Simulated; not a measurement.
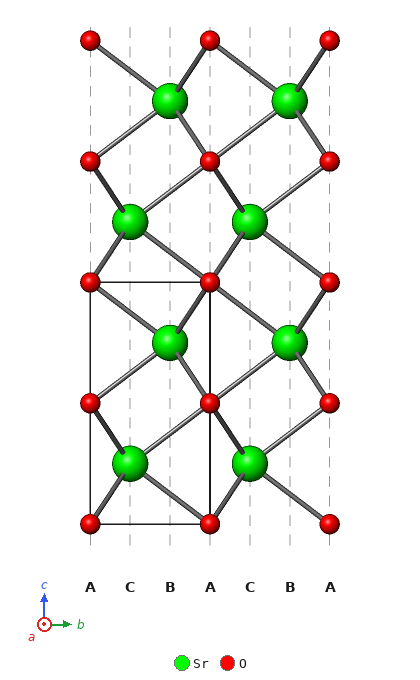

The picture looks along a close-packed row of the hexagonal mesh; c points upwards. The dashed lines mark the three columns A (0, 0), B (1/3, 2/3) and C (2/3, 1/3). The sequence starts with the first layer at or above the cell's origin.

System SrO (space group P6_3/mmc, No. 194); source of the atomic positions: the input geometry of an electronic-structure calculation (not necessarily at equilibrium).

Read off the stacking sequence over one period.

Answer. O(A) – Sr(C) – O(A) – Sr(B) (four layers in 6.22 Å).

How are the O layers alone stacked?

Answer. O layers alone: AA, a sequence in which some neighbouring layers lie directly above each other.

Which positions between or in the O layers do the other atoms fill?

Answer. Sr: two trigonal-prismatic sites (per hexagonal cell).

Time and hardware: the PBE single point behind this (16 atoms in its input) took 4.9 s of wall time on 4 threads of Arm Neoverse N1, with a peak memory of 0.64 GiB. The host was shared, and the program was a development build.
